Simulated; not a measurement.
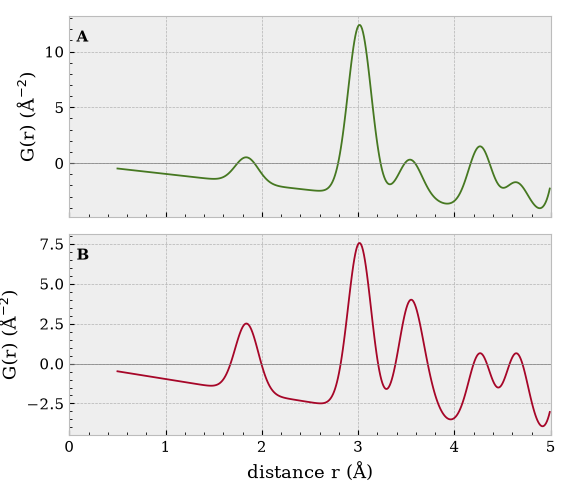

Two calculated pair distribution functions of the same structure of Cu2O, one with X-ray weights (atomic numbers) and one with neutron weights (tabulated coherent scattering lengths, natural isotope mix where the element has one), both with peak width σ = 0.12 Å. It is based on the input geometry of an electronic-structure calculation (not necessarily at equilibrium).

```yaml
crystal:
  lattice:
    - [4.26960, 0.00000, 0.00000]
    - [0.00000, 4.26960, 0.00000]
    - [0.00000, 0.00000, 4.26960]
  atoms:
    - { symbol: Cu, position: [0.25000, 0.25000, 0.25000] }
    - { symbol: Cu, position: [0.75000, 0.75000, 0.25000] }
    - { symbol: Cu, position: [0.25000, 0.75000, 0.75000] }
    - { symbol: Cu, position: [0.75000, 0.25000, 0.75000] }
    - { symbol: O, position: [0.00000, 0.00000, 0.00000] }
    - { symbol: O, position: [0.50000, 0.50000, 0.50000] }
```

Question: Which curve is the neutron PDF?

Answer: Curve B is the neutron PDF and A the X-ray PDF. The weight that changes most is that of Cu–Cu (first at 3.02 Å): 0.77 for X-rays, 0.53 for neutrons.

Question: Give the weight with which each partial g(r) enters the total (Faber–Ziman weights, summing to 1).

Answer:
| pair | X-ray | neutron |
| --- | --- | --- |
| Cu–Cu | 0.77 | 0.53 |
| Cu–O | 0.21 | 0.40 |
| O–O | 0.01 | 0.07 |

Scattering lengths used: Cu 7.72 fm, O 5.80 fm.

Time and hardware: the run behind this (6 atoms in its input) took 19 s (wall time) on 2 threads of Arm Neoverse V2, with a peak memory of 0.49 GiB. Command: `dft run input.yaml --threads 2 --pin off --max-ram 5120MiB --backend cpu --events-out ev --progress --plain --runs-dir out`. The host was shared, so the time is rough. The program was a development build.
